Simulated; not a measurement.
# Two runs on TiAl

System: TiAl (P4/mmm, 2 atoms in the cell).
Method of the first run: DFT PBEsol, scalar-relativistic, plane waves, PAW, no spin polarisation.

The structure derives from a Materials Project entry. Text and figures count atoms from 1; the logs count them from 0 in places.

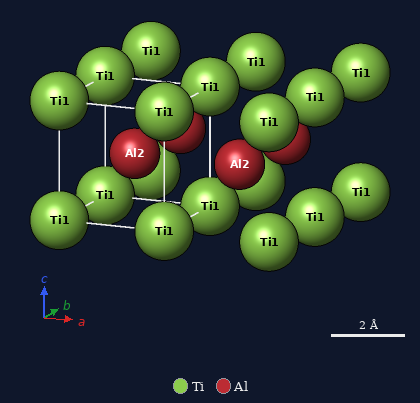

Fig. 1: The structure (spheres-only view of the cell of the calculation, set on other vectors, repeated 2 × 2 × 1, seen slightly off an axis; atoms are numbered from 1 in the order of the input). An atom can appear more than once, as a periodic image.

## The input, the first run
```yaml
crystal:
  lattice:
    - [3.4174938, 0.0, 0.0]
    - [0.0, 3.179064, 0.0]
    - [0.0, 0.0, 3.179064]
  atoms:
    - { symbol: Ti, position: [0.0, 0.0, 0.0] }
    - { symbol: Al, position: [0.5, 0.5, 0.5] }
basis:
  ecutwfc: 420
kpoints:
  mp_grid: { grid: [16, 16, 16] }
hamiltonian:
  xc: pbesol
scf:
  occupations: { method: gaussian, width: 0.15 }
output:
  forces: true
  stress: true
  eigenvalues: true
```

Launched with:
```bash
dft run input.yaml --threads 1 --pin off --max-ram 2560MiB --backend cpu --events-out ev --progress --plain --runs-dir out
```

Hardware: 1 thread of Intel Xeon @ 2.50GHz (Skylake/Cascade Lake), 32 GiB of memory available, shared host.

## Output, shortened to warnings, some set-up lines, iterations and results (the first run)
```
Basis set: ecut = 420 eV, 675 PW (Γ), exchange–correlation on 48×48×48 points (8 copies of the dense FFT grid, shifted against one another)
Symmetry: 16 space group operations
k-points: 405 of 4096
Initial density: superposition of atomic densities (neutral atoms: chi_scale 0, normalization atom), corrected by the library's trained network
[...]
SCF iter   1: F=—  HF=-2998.931412 eV  |F-HF|=—  |Δ(HF+E_count)|=         —  Δρ=3.53e-3  dr2=7.55e-3  ethr=1.77e-3  ⟨swp⟩=5.0  Hψ=24557  notcnv=0
SCF iter   2: F=—  HF=-2998.930295 eV  |F-HF|=—  |Δ(HF+E_count)|=   1.12e-3  Δρ=2.60e-3  dr2=4.82e-3  ethr=5.03e-5  ⟨swp⟩=1.0  Hψ=8100  notcnv=0
SCF iter   3: F=—  HF=-2998.929066 eV  |F-HF|=—  |Δ(HF+E_count)|=   1.23e-3  Δρ=4.45e-4  dr2=4.18e-5  ethr=3.22e-5  ⟨swp⟩=2.1  Hψ=6069  notcnv=0
SCF iter   4: F=—  HF=-2998.929044 eV  |F-HF|=—  |Δ(HF+E_count)|=   2.18e-5  Δρ=8.15e-5  dr2=9.65e-7  ethr=2.79e-7  ⟨swp⟩=2.8  Hψ=7847  notcnv=0
SCF iter   5: F=-2998.929044 eV  HF=-2998.929044 eV  |F-HF|=1.50e-8  |Δ(HF+E_count)|=   8.88e-8  Δρ=9.36e-6  dr2=2.84e-8  ethr=6.43e-9  ⟨swp⟩=2.4  Hψ=6463  notcnv=0
SCF iter   6: F=-2998.929044 eV  HF=-2998.929044 eV  |F-HF|=1.31e-9  |Δ(HF+E_count)|=   2.55e-9  Δρ=2.24e-6  dr2=1.93e-9  ethr=1.89e-10  ⟨swp⟩=2.3  Hψ=15280  notcnv=0
SCF 1 converged in 6 iterations: F = -2998.929044 eV  dr2 = 1.93e-9
SCF converged after 6 iterations
Free energy (F): -2998.929044 eV
Harris-Foulkes:  -2998.929044 eV  (|F-HF|=1.31e-9)
Internal energy: -2998.896667 eV  (E = F + TS)
E sigma→0 (E₀):  -2998.912856 eV
Entropy (-TS):   -0.032376 eV (-16.188 meV/atom)
Fermi energy:    10.373007 eV
--- Per-component energies (eV) ---
  E_band       = -176.884773
  E_kinetic    = 293.591221
  E_local      = -1060.687281  (includes V_loc(G=0)·N_el)
  E_nonlocal   = 20.404874
  E_hartree    = 446.997956
  E_xc         = -135.429207
  E_vxc        = -149.772063  (∫ρ·V_xc dr)
  E_paw        = -1477.492330  (= ΣΔE_a)
  E_vpaw       = -174.417560  (= ΣTr[D̂ρ^β])
  E_aug_tail   = 0.000112  (compensation charges beyond the density's cutoff)
  E_ewald      = -1086.440537
  E_core_change = 0.158523  (= ΣΔE_core)
  E_smearing   = -0.032376  (= −TS)
  E_closure    = -0.000000  (closes the sum)
  Σ components = -2998.929044   (vs F -2998.929044, Δ=0.00e0)
--- Forces (eV/Å), atoms counted from 1 ---
  atom   1  Ti     0.00000000     0.00000000     0.00000000
  atom   2  Al     0.00000000     0.00000000     0.00000000
  max |Σ_I F_I| component: 3.94e-31 eV/Å
--- Stress (GPa, compression-positive) ---
       -5.676326       0.000000       0.000000
        0.000000     -10.866401       0.000000
        0.000000       0.000000     -10.866401
  P = ⅓ Tr σ = -9.1364 GPa (-91.364 kbar)
```

The second run used a changed input.

## The two runs side by side

| quantity | the first run | the second run |
| --- | --- | --- |
| outcome | converged | converged |
| free energy per atom (eV) | −1499.4645 | −1499.4776 |
| energy per atom, smearing taken to zero (eV) | −1499.4564 | −1499.4699 |
| gap on the mesh (eV) | 0.00 | 0.00 |
| pressure (GPa) | −9.14 | −7.17 |
| volume per atom (Å³) | 17.27 | 16.87 |
| largest force (eV/Å) | 0.000 | 0.000 |
| SCF iterations | 6 | 6 |
| irreducible k-points | 405 | 405 |
| plane waves at Γ | 675 | 675 |
| wall time (shared host) | 8.6 s | 11 s |

What was changed in the input?

The change (lines with − go, lines with + come):
```diff
-    - [3.4174938, 0.0, 0.0]
+    - [3.3380172, 0.0, 0.0]
```

With the same functional and potentials, the second run lies 13.1 meV per atom lower. The pressure goes from −9.14 to −7.17 GPa. The volume per atom goes from 17.27 to 16.87 Å³. The number of SCF iterations is the same.

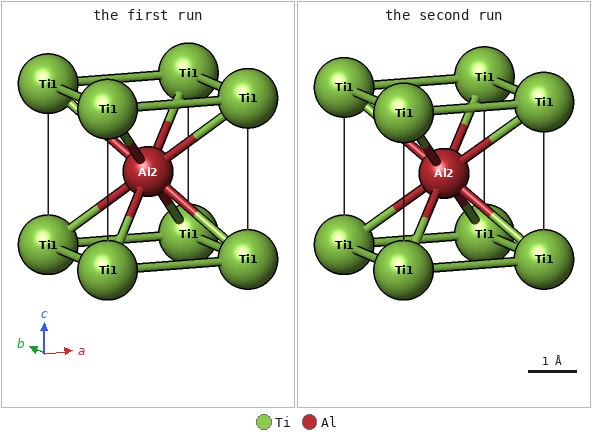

Fig. 2: The two input geometries at one scale (ball-and-stick view of the cell of the calculation, set on other vectors, seen slightly off an axis). No atom moves by more than 0.005 Å relative to the cell. The drawn cell changes as follows: a = b stay at 3.179 Å, c 3.417 → 3.338 Å (−2.3 %); the volume changes by −2.3 %. Among the contacts that change: Ti1–Al2 2.824 → 2.800 Å.

## Output, shortened to warnings, some set-up lines, iterations and results (the second run)
```
Basis set: ecut = 420 eV, 675 PW (Γ), exchange–correlation on 48×48×48 points (8 copies of the dense FFT grid, shifted against one another)
Symmetry: 16 space group operations
k-points: 405 of 4096
Initial density: superposition of atomic densities (neutral atoms: chi_scale 0, normalization atom), corrected by the library's trained network
[...]
SCF iter   1: F=—  HF=-2998.958000 eV  |F-HF|=—  |Δ(HF+E_count)|=         —  Δρ=4.01e-3  dr2=8.88e-3  ethr=1.77e-3  ⟨swp⟩=5.0  Hψ=24942  notcnv=0
SCF iter   2: F=—  HF=-2998.956674 eV  |F-HF|=—  |Δ(HF+E_count)|=   1.33e-3  Δρ=2.89e-3  dr2=5.56e-3  ethr=5.92e-5  ⟨swp⟩=1.0  Hψ=8100  notcnv=0
SCF iter   3: F=—  HF=-2998.955228 eV  |F-HF|=—  |Δ(HF+E_count)|=   1.45e-3  Δρ=5.02e-4  dr2=4.77e-5  ethr=3.71e-5  ⟨swp⟩=2.1  Hψ=6088  notcnv=0
SCF iter   4: F=—  HF=-2998.955218 eV  |F-HF|=—  |Δ(HF+E_count)|=   1.04e-5  Δρ=9.20e-5  dr2=1.33e-6  ethr=3.18e-7  ⟨swp⟩=3.0  Hψ=8250  notcnv=0
SCF iter   5: F=-2998.955218 eV  HF=-2998.955218 eV  |F-HF|=1.47e-8  |Δ(HF+E_count)|=   2.29e-7  Δρ=1.10e-5  dr2=2.96e-8  ethr=8.84e-9  ⟨swp⟩=2.5  Hψ=6711  notcnv=0
SCF iter   6: F=-2998.955218 eV  HF=-2998.955218 eV  |F-HF|=2.46e-10  |Δ(HF+E_count)|=   1.41e-9  Δρ=1.07e-6  dr2=4.20e-10  ethr=1.97e-10  ⟨swp⟩=2.3  Hψ=15098  notcnv=0
SCF 1 converged in 6 iterations: F = -2998.955218 eV  dr2 = 4.20e-10
SCF converged after 6 iterations
Free energy (F): -2998.955218 eV
Harris-Foulkes:  -2998.955218 eV  (|F-HF|=2.46e-10)
Internal energy: -2998.924262 eV  (E = F + TS)
E sigma→0 (E₀):  -2998.939740 eV
Entropy (-TS):   -0.030956 eV (-15.478 meV/atom)
Fermi energy:    10.691123 eV
--- Per-component energies (eV) ---
  E_band       = -172.339904
  E_kinetic    = 294.455528
  E_local      = -1047.747941  (includes V_loc(G=0)·N_el)
  E_nonlocal   = 20.463581
  E_hartree    = 442.644584
  E_xc         = -135.796598
  E_vxc        = -150.252143  (∫ρ·V_xc dr)
  E_paw        = -1477.591153  (= ΣΔE_a)
  E_vpaw       = -174.548030  (= ΣTr[D̂ρ^β])
  E_aug_tail   = 0.000111  (compensation charges beyond the density's cutoff)
  E_ewald      = -1095.510898
  E_core_change = 0.158523  (= ΣΔE_core)
  E_smearing   = -0.030956  (= −TS)
  E_closure    = -0.000000  (closes the sum)
  Σ components = -2998.955218   (vs F -2998.955218, Δ=0.00e0)
--- Forces (eV/Å), atoms counted from 1 ---
  atom   1  Ti     0.00000000     0.00000000     0.00000000
  atom   2  Al     0.00000000     0.00000000     0.00000000
  max |Σ_I F_I| component: 1.48e-31 eV/Å
--- Stress (GPa, compression-positive) ---
       -4.761772       0.000000       0.000000
        0.000000      -8.378284       0.000000
        0.000000       0.000000      -8.378284
  P = ⅓ Tr σ = -7.1728 GPa (-71.728 kbar)
```

For the first run: The cell is under a tension of 9.1 GPa at this level, so it is not at its volume of zero pressure. For the second run: The cell is under a tension of 7.2 GPa at this level, so it is not at its volume of zero pressure.
